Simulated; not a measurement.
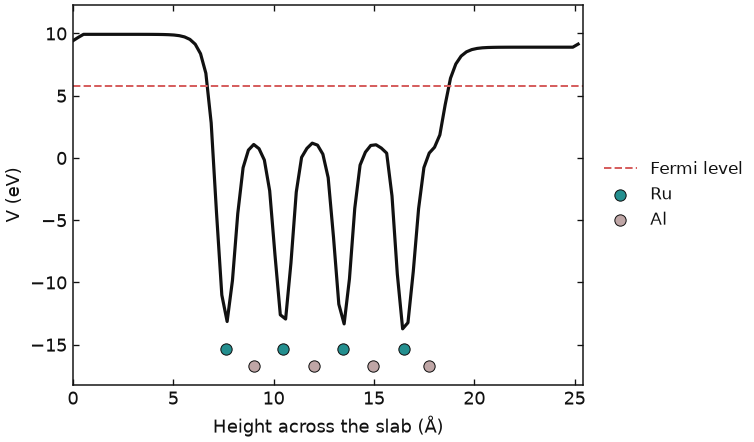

Plane-averaged electrostatic potential energy of an electron across the slab; circles at the bottom mark the heights of the atoms (positions after relaxation). System: a (100) slab cut from AlRu (Pm-3m), ended by Al above and Ru below, 8 atoms in the cell. Method: DFT r2SCAN, scalar-relativistic, plane waves, PAW, no spin polarisation, 12×12×1 k mesh, 500 eV cutoff.

The work function is 3.13 eV at the right face and 4.16 eV at the left. The vacuum level is 1.03 eV higher at the left than at the right, so the slab carries a dipole along its normal; the ramp in the vacuum, at or near the edge of the plot, is the dipole correction that keeps each side flat. The outermost atoms are 10.1 Å apart, which leaves 15.3 Å of vacuum in a cell 25.4 Å high.

Cost: the r2SCAN relaxation behind this (8 atoms in its input) took 4.4 min on one thread of Arm Neoverse V2, with a peak memory of 0.93 GiB. The host was shared, so the time is rough. The program was a development build.
